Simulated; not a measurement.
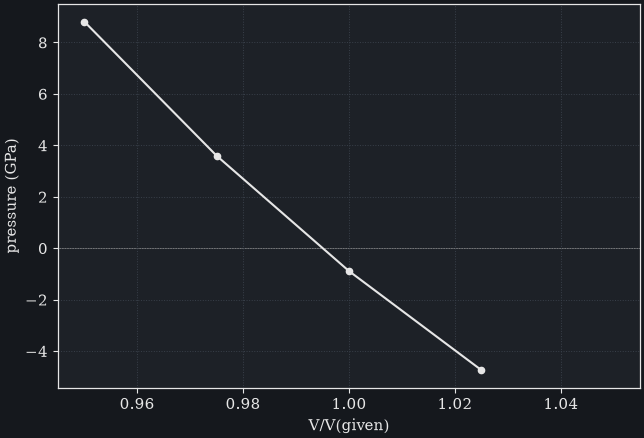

The plot gives the computed pressure against V/V(given) for InRh, space group Pm-3m (No. 221).

Cell as given: a = 3.210 Å, b = 3.210 Å, c = 3.210 Å, α = 90.00°, β = 90.00°, γ = 90.00°; 2 atoms.

Method: periodic Kohn-Sham DFT of a crystal at fixed atoms, scaled to the stated factor times the given cell; pressure positive in compression. Level: r2SCAN.

- method: frozen-core PAW
- relativity: scalar
- k mesh: 11×11×11
- occupations: Fermi–Dirac
- smearing width: 0.03 eV
- wave cutoff: 500 eV
- PAW set: soft_2

V(given) is 16.53 Å³/atom.

The point at V/V(given) 1.050 is left out of the plot. What does the calculation give there?

```tsv
V/V(given)	pressure (GPa)
1.050	-8.0
```

Caveats: PAW files made with PBE.

Timing: 5 timed runs behind this (inputs of 2 atoms) took 6.3 to 16 s of wall time each (median 6.4 s), on one thread (processor not recorded). The program was a development build.
